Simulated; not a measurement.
AlCu3: several calculations on one system

## 1. Relaxation

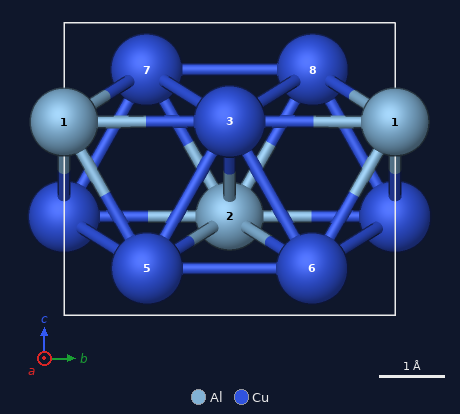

Starting structure of solid AlCu3 (set up in Pmmn). Style: ball-and-stick. Shown: the cell of the calculation, along the a axis.

Theory: DFT PBEsol, scalar-relativistic, plane waves, PAW.

Input file:
```yaml
crystal:
  lattice:
    - [4.1725144, 0.0, 0.0]
    - [0.0, 5.10701746, 0.0]
    - [0.0, 0.0, 4.51171531]
  atoms:
    - { symbol: Al, position: [0.0, 0.0, 0.66111] }
    - { symbol: Al, position: [0.5, 0.5, 0.33889] }
    - { symbol: Cu, position: [0.0, 0.5, 0.66267495] }
    - { symbol: Cu, position: [0.5, 0.0, 0.33732505] }
    - { symbol: Cu, position: [0.0, 0.25094031, 0.16006468] }
    - { symbol: Cu, position: [0.0, 0.74905969, 0.16006468] }
    - { symbol: Cu, position: [0.5, 0.24905969, 0.83993532] }
    - { symbol: Cu, position: [0.5, 0.75094031, 0.83993532] }
basis:
  ecutwfc: 420
kpoints:
  mp_grid: { grid: [8, 8, 8] }
hamiltonian:
  xc: pbesol
scf:
  occupations: { method: gaussian, width: 0.1 }
output:
  forces: true
  stress: true
  eigenvalues: true
  write_density: true
  write_potential: true
  elf: true
  volumetric_format: npy
relax:
  adjacent_minimum: "off"
  f_tol: 0.005
  max_steps: 80
  cell: { stress_tol: 0.05 }
```

Run as
```bash
dft run input.yaml --threads 2 --pin off --max-ram 5120MiB --backend cpu --events-out ev --progress --plain --runs-dir out
```

Question: Predict the outcome.

Answer: The largest moves relative to the cell, 0.024 Å, are those of Cu3 and Cu4. Cu4 goes along −c. By element the largest moves are Cu 0.024 Å, Al 0.014 Å. Cell: a 4.173 → 4.176 Å (+0.1 %), b 5.107 → 5.118 Å (+0.2 %), c 4.512 → 4.473 Å (−0.9 %). Volume −0.6 %. Near-neighbour distances that change, for instance: Cu3–Cu5 2.579 → 2.558 Å, Al1–Cu5 2.599 → 2.580 Å, Cu3–Cu5 (another image) 2.600 → 2.590 Å, Al1–Cu7 2.573 → 2.564 Å. The space group stays Pmmn (No. 59). Over 3 accepted moves (4 points after the start) the energy falls by 6.2 meV per cell of the calculation. The largest force component goes from 0.076 to 0.0027 eV/Å. The pressure goes from −0.86 to 0.01 GPa. The SCF was repeated once at an unchanged geometry on a basis and grid sized afresh for the cell, which shifted the energy by 0.3 meV per cell of the calculation at most.

After the run, drawn alike:

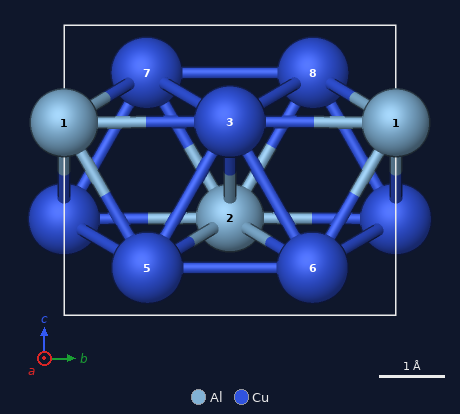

## 2. A change

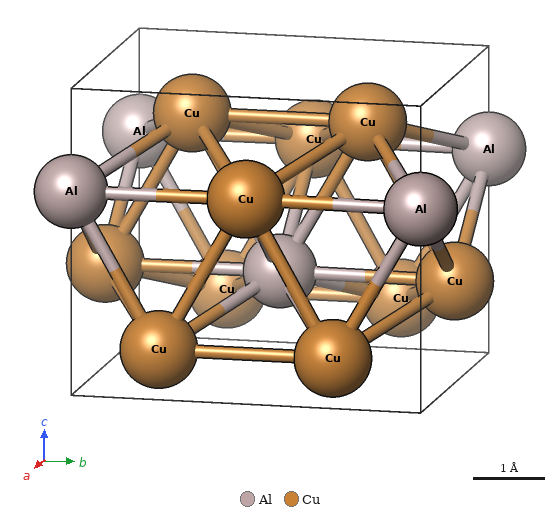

The starting point is solid AlCu3 (set up in Pmmn). Style: ball-and-stick. Shown: the cell of the calculation, slightly off an axis.

Theory: DFT PBEsol, scalar-relativistic, plane waves, PAW. (plane-wave cutoff 420 eV; k-point mesh 8 × 8 × 8; occupations gaussian; smearing width 0.1 eV; no spin polarisation)

Change: The crystal is put under a hydrostatic pressure of 15 GPa. Cell and atoms are relaxed at that pressure.

### What is the effect?

Energy change: +40.3 meV per atom. The pressure goes from 0.0 to 15.0 GPa. The volume changes by −7.8 %, with a 4.176 → 4.067 Å (−2.6 %), b 5.118 → 4.977 Å (−2.8 %), c 4.473 → 4.354 Å (−2.7 %). The atoms keep their places relative to the cell (all moves are under 0.005 Å). Some distances before and after: Al–Cu 2.562 → 2.489 to 2.497 Å, Cu–Cu 2.590 → 2.519 Å, Cu–Cu 2.563 → 2.492 to 2.498 Å, Cu–Cu 2.550 → 2.480 to 2.483 Å. The space group stays Pmmn (No. 59).

The changed structure in the same view:

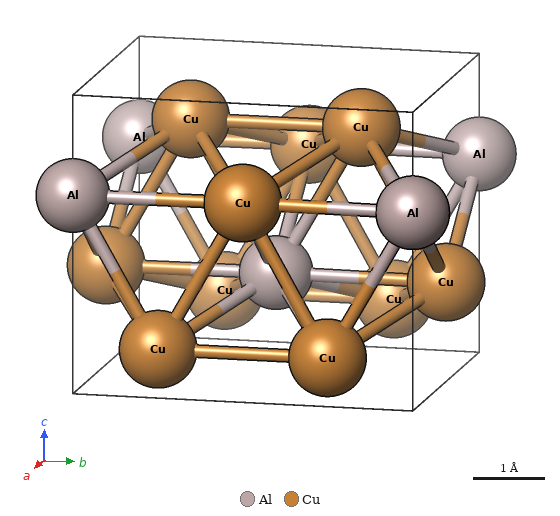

## 3. Series

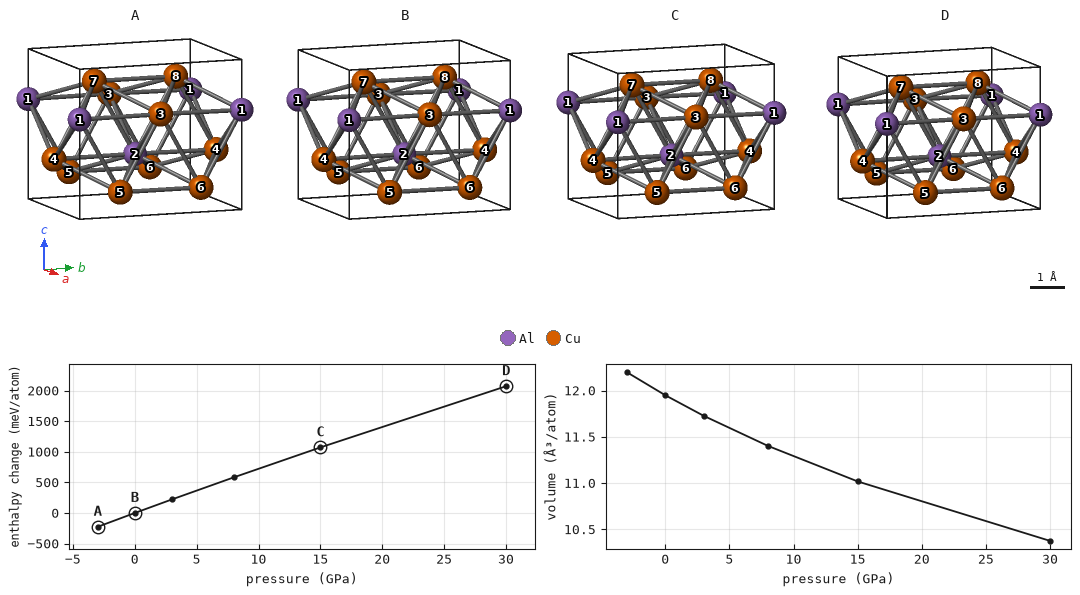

Members of a series of calculations on crystalline AlCu3 (set up in Pmmn), marked on the first curve. Style: ball-and-stick. Shown: the cell of the calculation, slightly off an axis.

All numbers below come from DFT PBEsol, scalar-relativistic, plane waves, PAW. Settings: plane-wave cutoff 420 eV; occupations gaussian; smearing width 0.1 eV; no spin polarisation. The k-mesh is chosen for each cell (8×8×8, 10×8×8).

### Describe the series.

The structure is relaxed at several pressures. A (pressure −3.0 GPa): enthalpy change −226 meV/atom, volume 12.20 Å³ per atom. B (pressure 0.0 GPa): enthalpy change 0.0 meV/atom, volume 11.95 Å³ per atom. C (pressure 15.0 GPa): enthalpy change 1072 meV/atom, volume 11.02 Å³ per atom. D (pressure 30.0 GPa): enthalpy change 2072 meV/atom, volume 10.38 Å³ per atom. The rest compares A with D. The drawn cell changes as follows: a 4.203 → 3.987 Å (−5.1 %), b 5.155 → 4.882 Å (−5.3 %), c 4.504 → 4.265 Å (−5.3 %); the volume changes by −14.9 %. Some distances before and after: Cu–Cu 2.609 → 2.467 Å, Al–Cu 2.580 → 2.441 to 2.449 Å, Al–Cu 2.597 → 2.459 Å.

Run times: 6 of the runs behind this (inputs of 8 atoms) took 1.8 to 2.4 min of wall time each (median 2 min), on 2 threads of Arm Neoverse V2 or Intel Xeon Platinum 8375C (Ice Lake). Among them: PBEsol cell relaxation, 1.8 min. The hosts were shared with other jobs. The program was a development build.
